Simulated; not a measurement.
# Single-point calculation, with input and output: Al

- system: Al (slab, 6 atoms in the cell)
- method: DFT PBE, scalar-relativistic, plane waves, PAW, no spin polarisation

The structure derives from an entry of the Crystallography Open Database. Figures and captions count atoms from 1; the log counts them from 0 in places.

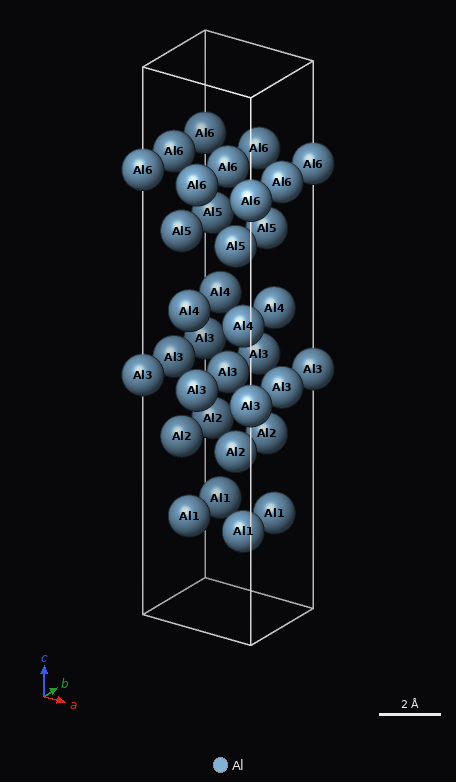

*The structure (spheres-only view of the 2 × 2 repeat of the cell, with the vacuum cut short, seen slightly off an axis; atoms are numbered from 1 in the order of the input).*

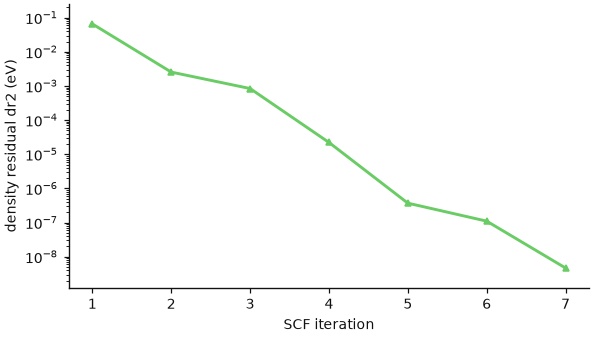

*Convergence of the self-consistent field: density residual dr2 against the SCF iteration.*

The residual falls at every step.

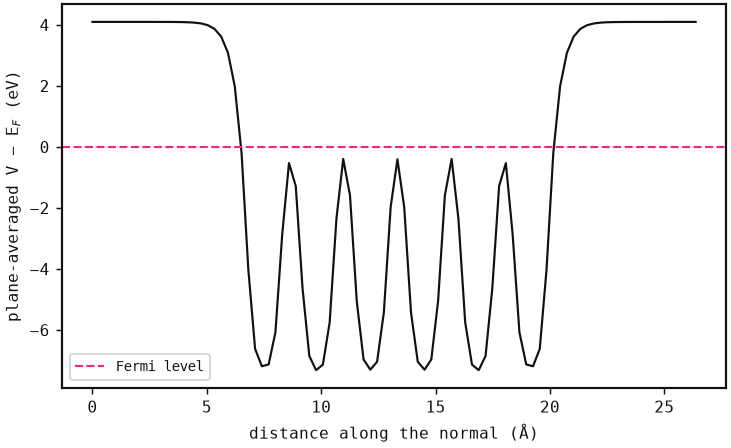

*Plane average of the electrostatic potential energy of an electron across the cell, from the Fermi level.*

The vacuum level lies 4.09 eV above the Fermi level.

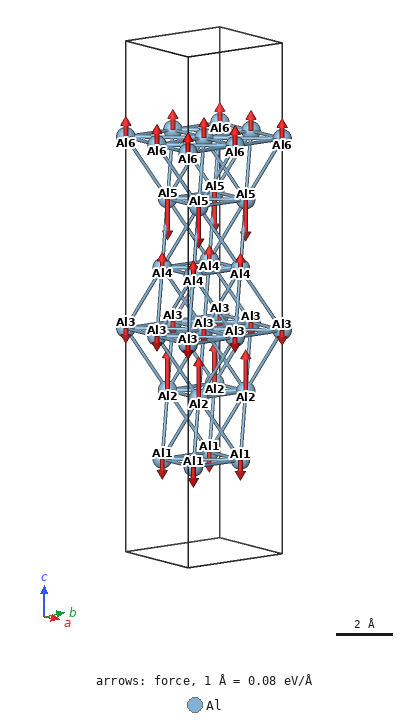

*Forces on the atoms as red arrows (ball-and-stick view of the 2 × 2 repeat of the cell, with the vacuum cut short, seen slightly off an axis; atoms are numbered from 1 in the order of the input).*

The largest act on Al2, Al5 (0.12 eV/Å); Al1, Al6 (0.06 eV/Å); Al3, Al4 (0.05 eV/Å). The geometry is not a stationary point of this energy.

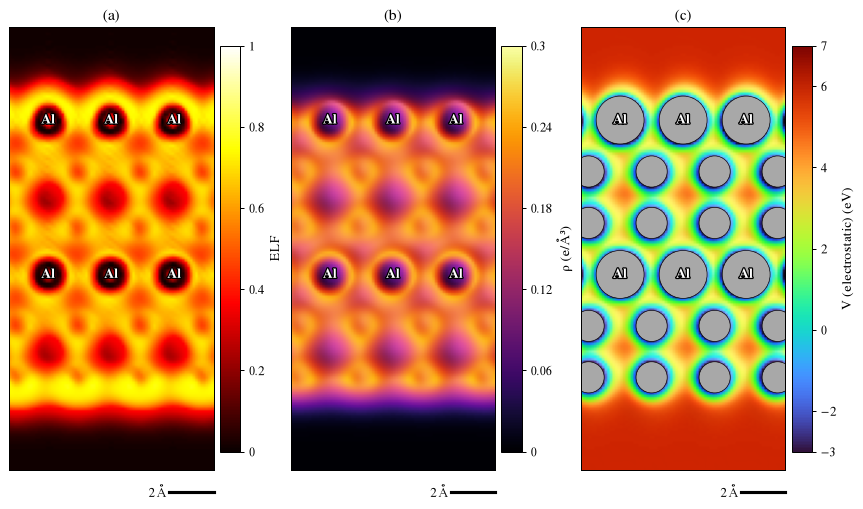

*(a) ELF; (b) valence electron density; (c) electrostatic potential (local pseudopotential plus Hartree) felt by an electron on the (100) plane of the calculation cell, a cut from vacuum to vacuum. Grey discs, where drawn, cover atomic cores.*

The section cuts through Al sites. Al–Al (2.86 Å): ρ is about 0.2 e/Å³ halfway; the ELF is about 0.60 at the midpoint, as expected for nearly free electrons, as in a simple metal. The density dies away to nearly zero in the vacuum. The fields are those of the smooth PAW valence density.

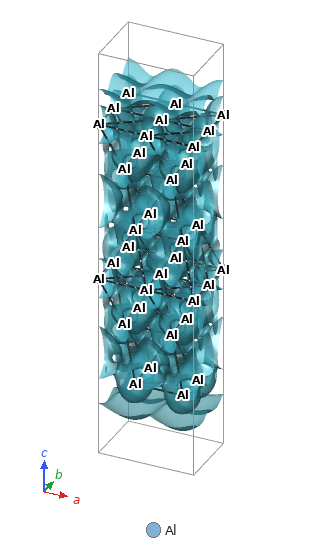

*Isosurface of the electron localisation function at 0.55 (cyan), seen slightly off an axis. Only the valence region is drawn (cores and ρ < 0.01 e/Å³ removed). Sticks mark near contacts.*

The ELF exceeds this value in sheets that run through the cell in two directions, counted in one cell of 6 atoms. Counts are for one cell; the picture repeats the cell along the surface.  Values along some short contacts: Al–Al (2.86 Å): the ELF peaks at about 0.65 between the atoms.

The input that produced these results follows, with the program's output.

### Input file
```yaml
crystal:
  lattice:
    - [2.8577415166, 0.0, 0.0]
    - [-1.4288707583, 2.4748767508, 0.0]
    - [0.0, 0.0, 26.6666808874]
  atoms:
    - { symbol: Al, position: [0.6666666667, 0.3333333333, 0.28124985] }
    - { symbol: Al, position: [0.3333333333, 0.6666666667, 0.36874991] }
    - { symbol: Al, position: [0.0, 0.0, 0.45624997] }
    - { symbol: Al, position: [0.6666666667, 0.3333333333, 0.54375003] }
    - { symbol: Al, position: [0.3333333333, 0.6666666667, 0.63125009] }
    - { symbol: Al, position: [0.0, 0.0, 0.71875015] }
basis:
  ecutwfc: 420
kpoints:
  mp_grid: { grid: [12, 12, 1] }
hamiltonian:
  xc: pbe
scf:
  occupations: { method: gaussian, width: 0.1 }
output:
  forces: true
  stress: true
  eigenvalues: true
  write_density: true
  write_potential: true
  elf: true
  volumetric_format: npy
efield:
  axis: 3
  dipole_correction: true
```

Launch command:
```bash
dft run input.yaml --threads 1 --pin off --max-ram 2560MiB --backend cpu --events-out ev --progress --plain --runs-dir out
```

### Output
```
Engine: dft, aarch64-unknown-linux-gnu
Pseudopotentials: kind: paw
Pseudopotential: Al, paw, valence charge 3, recommended cutoff 420 eV (normal), Al.paw
Functional definition: PBE
  parameter kappa = 0.804
  parameter beta = 0.06672455060314922
  exchange = pbe_x(kappa = kappa, mu = beta*pi^2/3)
  correlation = pbe_c(beta = beta)
Crystal: 6 atoms, lattice volume = 188.602 Å³
Basis set: ecut = 420 eV, 3713 PW (Γ), exchange–correlation on 40×40×360 points (8 copies of the dense FFT grid, shifted against one another)
Bands: 15, of which v1, the nominal top of the filled ones, is band 9 counted from 1 (8 counted from 0)
Symmetry: 6 space group operations
k-points: 19 of 144 (time reversal used)
Non-local potential: Al, projectors of the file, l = 0: 2, l = 1: 2, l = 2: 1
PAW form: soft (Blöchl's): semilocal exchange-correlation on the pseudo side does not see the compensation charge
PAW one-centre angular grid: Al, 110 points (default); XC on 64 Gauss nodes
Initial density: superposition of atomic densities (neutral atoms: chi_scale 0, normalization atom), corrected by the library's trained network
Initial wavefunctions: pseudopotential atomic-orbital guess
Functional: x = pbe(κ = 0.804, μ = 0.2195149727645171), c = pbe(β = 0.06672455060314922)
SCF iter   1: F=—  HF=-3224.314137 eV  |F-HF|=—  |Δ(HF+E_count)|=         —  Δρ=1.29e-3  dr2=6.56e-2  ethr=1.77e-3  p=0.000 e·Å  D=1.28e-14 V/Å  ΔV_dip=-0.00 eV  dr2_dipole=5.58e-7  V_vac-E_F(+/−)=4.08/4.08 eV  ⟨swp⟩=8.9  Hψ=2231  notcnv=0
efield: sawtooth ramp at fractional position 0.9500 (placed from the atoms, in the widest stretch of the axis that holds none; the zero of the levels goes with the place), width 0.1000; the density the first Hamiltonian is built on has a dipole p = 0.000 e·Å; the dipole correction subtracts the counter field D = 1.28e-14 V/Å, which shifts the + side's vacuum level by -0.00 eV against the − side's; the planar-averaged density in the ramp window peaks in size at 1.4e-4 e/Å³
preconditioner: auto → LDOS  [metal: Δε(μ)=0.012 eV  Ē_g=6.750 eV  σ=0.100 eV  W_gap=0.07  n_scr=14 (ndim 8)  ℏωp=11.5 eV  f_vac=0.384  D(μ)=3.89/eV (n_scr^D=16)  β→1.0]
SCF iter   2: F=—  HF=-3224.311917 eV  |F-HF|=—  |Δ(HF+E_count)|=   2.22e-3  Δρ=5.22e-4  dr2=2.55e-3  ethr=3.65e-4  p=0.000 e·Å  D=1.48e-5 V/Å  ΔV_dip=-0.00 eV  dr2_dipole=5.35e-8  V_vac-E_F(+/−)=4.08/4.08 eV  ⟨swp⟩=1.5  Hψ=462  notcnv=0  defer=10
SCF iter   3: F=—  HF=-3224.311960 eV  |F-HF|=—  |Δ(HF+E_count)|=   4.36e-5  Δρ=1.91e-4  dr2=8.41e-4  ethr=1.42e-5  p=-0.000 e·Å  D=-3.06e-5 V/Å  ΔV_dip=0.00 eV  dr2_dipole=4.09e-7  V_vac-E_F(+/−)=4.10/4.10 eV  ⟨swp⟩=2.5  Hψ=445  notcnv=0  defer=10
SCF iter   4: F=—  HF=-3224.311932 eV  |F-HF|=—  |Δ(HF+E_count)|=   2.87e-5  Δρ=4.75e-5  dr2=2.22e-5  ethr=4.67e-6  p=0.000 e·Å  D=1.17e-5 V/Å  ΔV_dip=-0.00 eV  dr2_dipole=7.06e-8  V_vac-E_F(+/−)=4.09/4.09 eV  ⟨swp⟩=1.9  Hψ=342  notcnv=0  defer=10
SCF iter   5: F=—  HF=-3224.311892 eV  |F-HF|=—  |Δ(HF+E_count)|=   4.01e-5  Δρ=1.14e-5  dr2=3.70e-7  ethr=1.23e-7  p=-0.000 e·Å  D=-7.26e-7 V/Å  ΔV_dip=0.00 eV  dr2_dipole=3.17e-9  V_vac-E_F(+/−)=4.09/4.09 eV  ⟨swp⟩=2.4  Hψ=437  notcnv=0  defer=10
SCF iter   6: F=—  HF=-3224.311892 eV  |F-HF|=—  |Δ(HF+E_count)|=   5.78e-7  Δρ=2.68e-6  dr2=1.10e-7  ethr=5.56e-10  p=0.000 e·Å  D=1.17e-6 V/Å  ΔV_dip=-0.00 eV  dr2_dipole=1.62e-11  V_vac-E_F(+/−)=4.09/4.09 eV  ⟨swp⟩=17.1  Hψ=2648  notcnv=0
SCF iter   7: F=-3224.311892 eV  HF=-3224.311892 eV  |F-HF|=2.20e-10  |Δ(HF+E_count)|=   1.76e-8  Δρ=7.83e-7  dr2=4.66e-9  ethr=5.56e-10  p=-0.000 e·Å  D=-3.23e-7 V/Å  ΔV_dip=0.00 eV  dr2_dipole=1.35e-10  V_vac-E_F(+/−)=4.09/4.09 eV  ⟨swp⟩=10.1  Hψ=1839  notcnv=0
SCF 1 converged in 7 iterations: F = -3224.311892 eV  dr2 = 4.66e-9
  greatest PAW one-centre occupation: 0.465 electrons in one spin orbital (limit 2), on the Al atom at site 0 (counted from 0), in its partial waves of l = 0
SCF converged after 7 iterations
Free energy (F): -3224.311892 eV
Harris-Foulkes:  -3224.311892 eV  (|F-HF|=2.20e-10)
Internal energy: -3224.291339 eV  (E = F + TS)
E sigma→0 (E₀):  -3224.301616 eV
Entropy (-TS):   -0.020553 eV (-3.425 meV/atom)
Fermi energy:    2.220232 eV
Dipole field:    D = 0.000016 V/Å  (p = 0.000016 e·Å, saw-weighted, corrected)
Work function:   Φ+ = 4.0923 eV   Φ− = 4.0927 eV
Levels:          The Fermi level and band energies are counted from a zero that moves with the ramp; work functions are not
--- Per-component energies (eV) ---
  E_band       = -34.922082
  E_kinetic    = 132.901098
  E_local      = -4123.931440  (includes V_loc(G=0)·N_el)
  E_nonlocal   = 62.510255
  E_hartree    = 2043.171632
  E_xc         = -236.279576
  E_vxc        = -170.866356  (∫ρ·V_xc dr)
  E_paw        = -2803.898662  (= ΣΔE_a)
  E_vpaw       = -21.880134  (= ΣTr[D̂ρ^β])
  E_aug_tail   = -0.000013  (compensation charges beyond the density's cutoff)
  E_efield     = 0.000000  (sawtooth field / dipole correction)
  E_vefield    = 0.000000  (∫n·V_field dr)
  E_ewald      = 1701.235366
  E_smearing   = -0.020553  (= −TS)
  E_closure    = -0.000000  (closes the sum)
  Σ components = -3224.311892   (vs F -3224.311892, Δ=0.00e0)
--- Forces (eV/Å), atoms counted from 1 ---
  atom   1  Al     0.00000000     0.00000000    -0.06146904
  atom   2  Al    -0.00000000     0.00000000     0.12309238
  atom   3  Al    -0.00000000    -0.00000000    -0.04609418
  atom   4  Al     0.00000000    -0.00000000     0.04609461
  atom   5  Al     0.00000000    -0.00000000    -0.12309241
  atom   6  Al     0.00000000    -0.00000000     0.06146454
  max |Σ_I F_I| component: 4.09e-6 eV/Å
--- Stress (GPa, compression-positive) ---
       -0.768902       0.000000       0.000000
       -0.000000      -0.768902       0.000000
        0.000000       0.000000      -0.032045
  P = ⅓ Tr σ = -0.5233 GPa (-5.233 kbar)
--- Band table (eV; the first three rows and the last of 19) ---
  k-point 0: bands = ["-8.6305", "-8.1452", "-7.3399", "-6.2228", "-4.8263", "-3.1512", "-1.4193", "0.6596", "2.7536", "4.6443", "5.7514", "6.6684", "6.8681", "8.7057", "8.8132"]
  k-point 1: bands = ["-8.4630", "-7.9782", "-7.1736", "-6.0575", "-4.6621", "-2.9870", "-1.2625", "0.8162", "2.9076", "4.7978", "5.9144", "6.8268", "7.0269", "8.8400", "8.9587"]
  k-point 2: bands = ["-7.9617", "-7.4784", "-6.6762", "-5.5631", "-4.1709", "-2.4965", "-0.7929", "1.2821", "3.3585", "5.2298", "6.3770", "7.1736", "7.4298", "7.6262", "7.9638"]
  k-point 18: bands = ["-0.8229", "-0.8220", "-0.8220", "-0.4044", "-0.4044", "-0.2894", "0.2290", "0.4317", "0.4317", "0.9676", "1.6421", "1.6421", "3.1025", "3.1025", "3.3664"]
```

### Results in brief

- outcome: converged
- electrons treated: 18
- free energy: −3224.3119 eV
- work function, top face: 4.09 eV
- work function, bottom face: 4.09 eV
- Fermi energy: 2.220 eV
- gap on the k-point mesh: none (metallic)
- work function (upper face): 4.09 eV
- largest force (length of the vector): 0.123 eV/Å
- hardware: 1 thread of Arm Neoverse V1, 24 GiB of memory available, shared host
- wall time: 8.1 s
- peak memory: 0.34 GiB
